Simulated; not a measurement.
## Geometry relaxation of TiAl3 (part 1 of 3)

- system: TiAl3 (8 atoms in the cell)
- method: DFT PBEsol, scalar-relativistic, plane waves, PAW, no spin polarisation

The structure derives from a Materials Project entry. It belongs to a series of runs on one base structure; here: all atoms moved at random, sigma 0.25 A a component, cell strained at random, sigma 0.1; relaxed back. Figures and captions count atoms from 1; the log counts them from 0 in places.

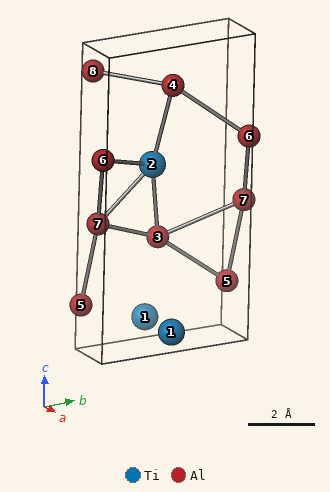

Figure 1. The input geometry (ball-and-stick view of the cell of the calculation, set on other vectors, seen slightly off an axis; atoms are numbered from 1 in the order of the input). An atom can appear more than once, as a periodic image.

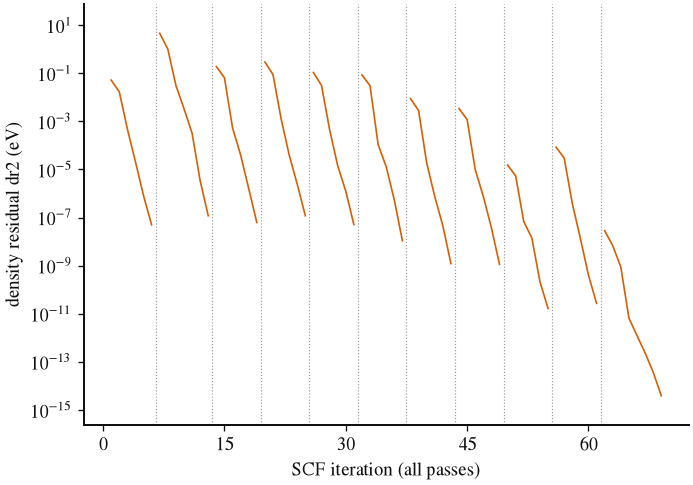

Figure 2. Convergence of the self-consistent field: density residual dr2 against the SCF iteration. The dotted lines part the SCF passes of the relaxation: geometry steps, rejected trials and re-solves on a re-selected basis. The 11 passes take 6 to 8 iterations each, 69 in all.

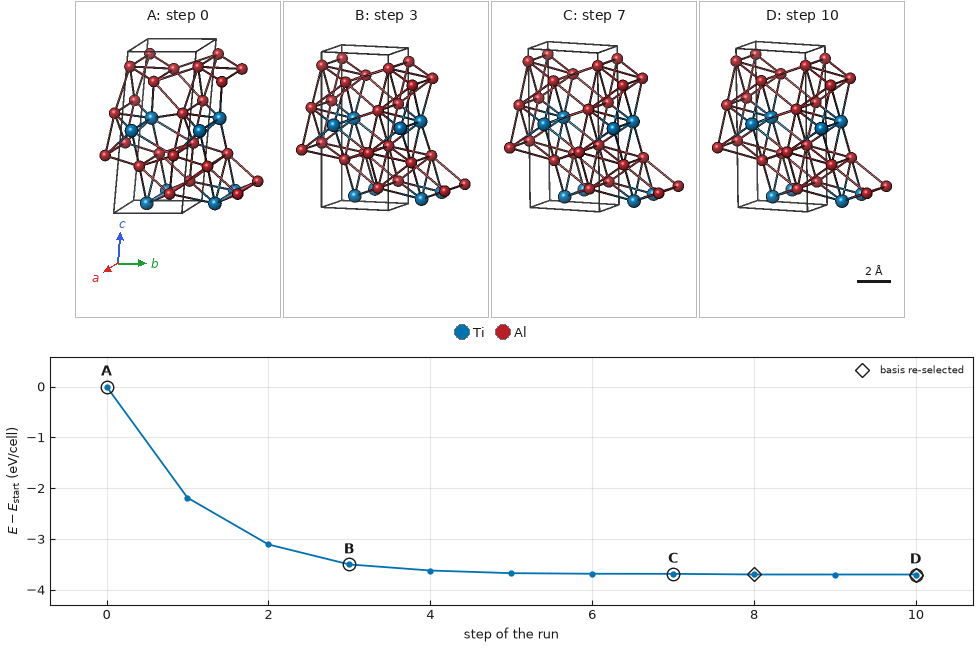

Figure 3. Frames of the relaxation (ball-and-stick view of the cell of the calculation, repeated 2 × 2 × 1, seen slightly off an axis) above the curves, on which the letters mark them (the first geometry is step 0 here and step 1 in the log).

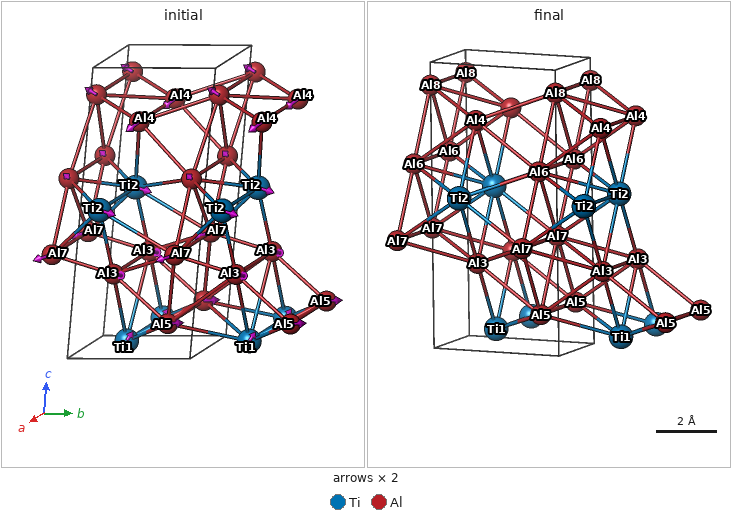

Figure 4. Before (left) and after (right) the relaxation, at one scale (ball-and-stick view of the cell of the calculation, repeated 2 × 2 × 1, seen slightly off an axis). The pink arrows give the displacements (without the part carried along by the change of the cell), magnified 2 times. The largest move relative to the cell is that of Al3, 0.41 Å. By element the largest moves are Al 0.41 Å, Ti 0.35 Å. The volume changes by −5.2 %, with a 3.013 → 2.782 Å (−7.6 %), b 4.648 → 4.667 Å (+0.4 %), c 9.900 → 9.793 Å (−1.1 %), α 83.5° → 90.0°, β 102.5° → 90.0°, γ 87.8° → 90.0°. Among the contacts that change: Al5–Al7 3.690 → 2.845 Å, Al3–Al7 3.653 → 2.849 Å, Ti2–Al3 3.463 → 2.811 Å, Ti2–Al4 3.470 → 2.821 Å. The space group (tolerance 0.01 Å) goes from P1 (No. 1) to Pmm2 (No. 25). Over 8 geometry steps the energy falls by 3.699 eV per cell of the calculation. The largest force component goes from 4.5 to 0.0011 eV/Å. Pressure: 6.51 GPa at the start and 0.01 GPa at the end. The energy change given includes the shifts at the re-selections in mid-walk, which come without any move. A last SCF at the same geometry on a re-selected plane-wave basis shifts the energy by −0.1 meV per cell of the calculation. (Atoms are counted from 1 in the order of the input.)

The input and output of the run follow.

The input:
```yaml
crystal:
  lattice:
    - [2.9949125084, 0.0644025215, -0.3199794945]
    - [0.1081576326, 4.638693887, 0.2731942414]
    - [-1.1259032006, 0.5723954136, 9.8193397468]
  atoms:
    - { symbol: Ti, position: [0.0287017827, 0.4809349224, 0.0645845418] }
    - { symbol: Ti, position: [-0.0189041489, 0.4276734925, 0.5881992745] }
    - { symbol: Al, position: [0.6419782847, 0.4937449661, 0.3418701754] }
    - { symbol: Al, position: [0.3942925265, 0.526689243, 0.8464824241] }
    - { symbol: Al, position: [0.5803316781, -0.0439747627, 0.167113009] }
    - { symbol: Al, position: [0.4579062856, 0.0109834975, 0.6550396673] }
    - { symbol: Al, position: [-0.1058383672, 0.0490273126, 0.4276410163] }
    - { symbol: Al, position: [0.0215319585, 0.0549213286, 0.9090688916] }
basis:
  ecutwfc: 420
kpoints:
  mp_grid: { grid: [12, 8, 4] }
hamiltonian:
  xc: pbesol
scf:
  occupations: { method: gaussian, width: 0.15 }
output:
  forces: true
  stress: true
  eigenvalues: true
relax:
  adjacent_minimum: "off"
  f_tol: 0.01
  max_steps: 80
  cell: { stress_tol: 0.1 }
```

Launched with:
```bash
dft run input.yaml --threads 2 --pin off --max-ram 5120MiB --backend cpu --events-out ev --progress --plain --runs-dir out
```

Output:
```
Engine: dft, x86_64-unknown-linux-gnu
Pseudopotentials: kind: paw
Pseudopotential: Ti, paw, valence charge 12, recommended cutoff 420 eV (normal), Ti.paw
Pseudopotential: Al, paw, valence charge 3, recommended cutoff 420 eV (normal), Al.paw
Functional definition: PBEsol
  exchange = pbesol_x
  correlation = pbesol_c
Crystal: 8 atoms, lattice volume = 134.167 Å³
Basis set: ecut = 420 eV, 2599 PW (Γ), exchange–correlation on 48×64×144 points (8 copies of the dense FFT grid, shifted against one another)
Bands: 29, of which v1, the nominal top of the filled ones, is band 21 counted from 1 (20 counted from 0)
Symmetry: 1 space group operations
Space group: P1 (ITA 1), of the structure as read, at distance tolerance 5.1e-5 Å
k-points: 196 of 384 (time reversal used)
Non-local potential: Ti, projectors of the file, l = 0: 3, l = 1: 2, l = 2: 3, l = 3: 1
Non-local potential: Al, projectors of the file, l = 0: 2, l = 1: 2, l = 2: 1
PAW form: soft (Blöchl's): semilocal exchange-correlation on the pseudo side does not see the compensation charge
PAW frozen core: Ti, regenerated for the run's functional, and the local potential with it (the file was generated under x = pbe(κ = 0.804, μ = 0.2195149727645171), c = pbe(β = 0.06672455060314922))
PAW frozen core: Al, regenerated for the run's functional, and the local potential with it (the file was generated under x = pbe(κ = 0.804, μ = 0.2195149727645171), c = pbe(β = 0.06672455060314922))
PAW one-centre angular grid: Ti, 590 points (default); XC on 64 Gauss nodes
PAW one-centre angular grid: Al, 110 points (default); XC on 64 Gauss nodes
Initial density: superposition of atomic densities (neutral atoms: chi_scale 0, normalization atom), corrected by the library's trained network
Initial wavefunctions: pseudopotential atomic-orbital guess
Functional: x = pbesol(κ = 0.804, μ = 0.12345679012345678), c = pbesol(β = 0.046)
SCF iter   1: F=—  HF=-8093.372245 eV  |F-HF|=—  |Δ(HF+E_count)|=         —  Δρ=5.48e-3  dr2=5.22e-2  ethr=1.77e-3  ⟨swp⟩=6.1  Hψ=27976  notcnv=0
preconditioner: auto → Kerker (q_TF=auto, 2.248 Å⁻¹)  [metal: Δε(μ)=0.008 eV  Ē_g=4.909 eV  σ=0.150 eV  W_gap=0.03  n_scr=22 (ndim 8)  ℏωp=16.3 eV  f_vac=0.000  D(μ)=5.25/eV (n_scr^D=46)]
SCF iter   2: F=—  HF=-8093.366193 eV  |F-HF|=—  |Δ(HF+E_count)|=   6.05e-3  Δρ=2.81e-3  dr2=1.71e-2  ethr=1.24e-4  ⟨swp⟩=1.0  Hψ=7252  notcnv=0
SCF iter   3: F=—  HF=-8093.363853 eV  |F-HF|=—  |Δ(HF+E_count)|=   2.34e-3  Δρ=4.13e-4  dr2=4.90e-4  ethr=4.07e-5  ⟨swp⟩=2.5  Hψ=7159  notcnv=0
SCF iter   4: F=—  HF=-8093.363784 eV  |F-HF|=—  |Δ(HF+E_count)|=   6.90e-5  Δρ=8.84e-5  dr2=2.10e-5  ethr=1.17e-6  ⟨swp⟩=2.3  Hψ=7354  notcnv=0
SCF iter   5: F=—  HF=-8093.363827 eV  |F-HF|=—  |Δ(HF+E_count)|=   4.28e-5  Δρ=2.58e-5  dr2=8.13e-7  ethr=5.01e-8  ⟨swp⟩=2.4  Hψ=9231  notcnv=0
SCF iter   6: F=-8093.363827 eV  HF=-8093.363827 eV  |F-HF|=3.63e-8  |Δ(HF+E_count)|=   1.74e-7  Δρ=5.31e-6  dr2=4.96e-8  ethr=2.38e-10  ⟨swp⟩=8.8  Hψ=24825  notcnv=0
SCF 1 converged in 6 iterations: F = -8093.363827 eV  dr2 = 4.96e-8
  greatest PAW one-centre occupation: 0.999 electrons in one spin orbital (limit 2), on the Ti atom at site 0 (counted from 0), in its partial waves of l = 0
relax step   1: F+E_penalty+E_count = -8093.36382653 eV  Δ(F+E_penalty+E_count) = +0.000e0 eV  max|allowed force component| = 4.526e0 eV/Å  Δτ_max = 0.0000 Å  P = +6.509 GPa  Ω = 134.167 Å³  (6 SCF iters, dr2 threshold 1.00e-7 eV, accepted)
Crystal: 8 atoms, lattice volume = 127.448 Å³
Basis set: ecut = 420 eV, 2487 PW (Γ), exchange–correlation on 48×64×144 points (8 copies of the dense FFT grid, shifted against one another)
Initial density: handed on by an earlier stage of this run
Initial wavefunctions: those handed on with the density
SCF iter   1: F=—  HF=-8095.914123 eV  |F-HF|=—  |Δ(HF+E_count)|=         —  Δρ=2.81e-2  dr2=4.63e0  ethr=3.10e-3  ⟨swp⟩=7.6  Hψ=27199  notcnv=0
preconditioner: auto → Kerker (q_TF=auto, 2.267 Å⁻¹)  [metal: Δε(μ)=0.002 eV  Ē_g=5.127 eV  σ=0.150 eV  W_gap=0.01  n_scr=20 (ndim 8)  ℏωp=16.8 eV  f_vac=0.000  D(μ)=4.77/eV (n_scr^D=36)]
SCF iter   2: F=—  HF=-8095.653921 eV  |F-HF|=—  |Δ(HF+E_count)|=   2.60e-1  Δρ=1.33e-2  dr2=1.02e0  ethr=3.10e-3  ⟨swp⟩=2.0  Hψ=8087  notcnv=0  defer=155
SCF iter   3: F=—  HF=-8095.553043 eV  |F-HF|=—  |Δ(HF+E_count)|=   1.01e-1  Δρ=2.74e-3  dr2=3.14e-2  ethr=2.44e-3  ⟨swp⟩=2.3  Hψ=7051  notcnv=0  defer=213
SCF iter   4: F=—  HF=-8095.551983 eV  |F-HF|=—  |Δ(HF+E_count)|=   1.06e-3  Δρ=9.03e-4  dr2=3.41e-3  ethr=7.48e-5  ⟨swp⟩=1.9  Hψ=6854  notcnv=0  defer=229
SCF iter   5: F=—  HF=-8095.551779 eV  |F-HF|=—  |Δ(HF+E_count)|=   2.05e-4  Δρ=2.49e-4  dr2=3.24e-4  ethr=8.11e-6  ⟨swp⟩=1.0  Hψ=5434  notcnv=0  defer=229
SCF iter   6: F=—  HF=-8095.551777 eV  |F-HF|=—  |Δ(HF+E_count)|=   1.45e-6  Δρ=6.05e-5  dr2=3.40e-6  ethr=7.72e-7  ⟨swp⟩=1.0  Hψ=5685  notcnv=0  defer=250
SCF iter   7: F=-8095.551776 eV  HF=-8095.551776 eV  |F-HF|=8.02e-8  |Δ(HF+E_count)|=   1.20e-6  Δρ=9.62e-6  dr2=1.19e-7  ethr=1.90e-9  ⟨swp⟩=10.5  Hψ=29493  notcnv=0
SCF 2 converged in 7 iterations: F = -8095.551776 eV  dr2 = 1.19e-7
  greatest PAW one-centre occupation: 0.999 electrons in one spin orbital (limit 2), on the Ti atom at site 1 (counted from 0), in its partial waves of l = 0
relax step   2: F+E_penalty+E_count = -8095.55177609 eV  Δ(F+E_penalty+E_count) = -2.188e0 eV  max|allowed force component| = 1.670e0 eV/Å  Δτ_max = 0.1700 Å  P = +5.008 GPa  Ω = 127.448 Å³  energy of the carried Pulay correction = +1.766e-3 eV  (7 SCF iters, dr2 threshold 8.00e-7 eV, accepted)
Crystal: 8 atoms, lattice volume = 124.762 Å³
Basis set: ecut = 420 eV, 2425 PW (Γ), exchange–correlation on 48×64×144 points (8 copies of the dense FFT grid, shifted against one another)
iter 1 solved again at ethr=4.43e-4 eV; its pass at ethr=3.10e-3 eV (dr2=1.86e-1 eV) is discarded
SCF iter   1: F=—  HF=-8096.517859 eV  |F-HF|=—  |Δ(HF+E_count)|=         —  Δρ=1.10e-2  dr2=1.91e-1  ethr=4.43e-4  ⟨swp⟩=1.0  Hψ=35998  notcnv=0
preconditioner: auto → Kerker (q_TF=auto, 2.276 Å⁻¹)  [metal: Δε(μ)=0.002 eV  Ē_g=5.206 eV  σ=0.150 eV  W_gap=0.01  n_scr=20 (ndim 8)  ℏωp=17.0 eV  f_vac=0.000  D(μ)=6.01/eV (n_scr^D=60)]
SCF iter   2: F=—  HF=-8096.487395 eV  |F-HF|=—  |Δ(HF+E_count)|=   3.05e-2  Δρ=6.36e-3  dr2=6.57e-2  ethr=4.43e-4  ⟨swp⟩=1.0  Hψ=5684  notcnv=0
SCF iter   3: F=—  HF=-8096.471700 eV  |F-HF|=—  |Δ(HF+E_count)|=   1.57e-2  Δρ=6.31e-4  dr2=5.47e-4  ethr=1.57e-4  ⟨swp⟩=2.2  Hψ=7731  notcnv=0
SCF iter   4: F=—  HF=-8096.471590 eV  |F-HF|=—  |Δ(HF+E_count)|=   1.10e-4  Δρ=1.82e-4  dr2=4.02e-5  ethr=1.30e-6  ⟨swp⟩=2.5  Hψ=9392  notcnv=0
SCF iter   5: F=—  HF=-8096.471579 eV  |F-HF|=—  |Δ(HF+E_count)|=   1.13e-5  Δρ=3.61e-5  dr2=1.62e-6  ethr=9.56e-8  ⟨swp⟩=2.3  Hψ=9405  notcnv=0
SCF iter   6: F=-8096.471578 eV  HF=-8096.471578 eV  |F-HF|=4.25e-8  |Δ(HF+E_count)|=   5.46e-7  Δρ=7.79e-6  dr2=6.26e-8  ethr=1.90e-9  ⟨swp⟩=7.0  Hψ=28238  notcnv=0
SCF 3 converged in 6 iterations: F = -8096.471578 eV  dr2 = 6.26e-8
relax step   3: F+E_penalty+E_count = -8096.47157798 eV  Δ(F+E_penalty+E_count) = -9.198e-1 eV  max|allowed force component| = 9.047e-1 eV/Å  Δτ_max = 0.2000 Å  P = +3.690 GPa  Ω = 124.762 Å³  energy of the carried Pulay correction = +2.498e-3 eV  (6 SCF iters, dr2 threshold 8.00e-7 eV, accepted)
Crystal: 8 atoms, lattice volume = 123.919 Å³
Basis set: ecut = 420 eV, 2419 PW (Γ), exchange–correlation on 48×64×144 points (8 copies of the dense FFT grid, shifted against one another)
iter 1 solved again at ethr=6.67e-4 eV; its pass at ethr=3.10e-3 eV (dr2=2.80e-1 eV) is discarded
SCF iter   1: F=—  HF=-8096.914567 eV  |F-HF|=—  |Δ(HF+E_count)|=         —  Δρ=1.08e-2  dr2=2.97e-1  ethr=6.67e-4  ⟨swp⟩=1.0  Hψ=36001  notcnv=0
preconditioner: auto → Kerker (q_TF=auto, 2.278 Å⁻¹)  [metal: Δε(μ)=0.004 eV  Ē_g=5.262 eV  σ=0.150 eV  W_gap=0.01  n_scr=18 (ndim 8)  ℏωp=17.0 eV  f_vac=0.000  D(μ)=5.80/eV (n_scr^D=54)]
SCF iter   2: F=—  HF=-8096.880930 eV  |F-HF|=—  |Δ(HF+E_count)|=   3.36e-2  Δρ=6.01e-3  dr2=8.92e-2  ethr=6.67e-4  ⟨swp⟩=1.0  Hψ=5684  notcnv=0
SCF iter   3: F=—  HF=-8096.864773 eV  |F-HF|=—  |Δ(HF+E_count)|=   1.62e-2  Δρ=7.40e-4  dr2=1.32e-3  ethr=2.12e-4  ⟨swp⟩=2.2  Hψ=8233  notcnv=0
SCF iter   4: F=—  HF=-8096.864566 eV  |F-HF|=—  |Δ(HF+E_count)|=   2.07e-4  Δρ=1.73e-4  dr2=4.05e-5  ethr=3.15e-6  ⟨swp⟩=2.7  Hψ=9333  notcnv=0
SCF iter   5: F=—  HF=-8096.864537 eV  |F-HF|=—  |Δ(HF+E_count)|=   2.96e-5  Δρ=3.97e-5  dr2=2.44e-6  ethr=9.65e-8  ⟨swp⟩=2.2  Hψ=9629  notcnv=0
SCF iter   6: F=-8096.864536 eV  HF=-8096.864536 eV  |F-HF|=7.73e-8  |Δ(HF+E_count)|=   4.71e-7  Δρ=9.62e-6  dr2=1.19e-7  ethr=1.90e-9  ⟨swp⟩=7.8  Hψ=29649  notcnv=0
SCF 4 converged in 6 iterations: F = -8096.864536 eV  dr2 = 1.19e-7
relax step   4: F+E_penalty+E_count = -8096.86453607 eV  Δ(F+E_penalty+E_count) = -3.930e-1 eV  max|allowed force component| = 5.001e-1 eV/Å  Δτ_max = 0.1952 Å  P = +3.055 GPa  Ω = 123.919 Å³  energy of the carried Pulay correction = +2.731e-3 eV  (6 SCF iters, dr2 threshold 8.00e-7 eV, accepted)
```

Cost: the PBEsol cell relaxation behind this (8 atoms in its input) took 4.7 min on 2 threads of AMD EPYC 7R43 (Zen 3), with a peak memory of 1 GiB. The host was shared, and the program was a development build.
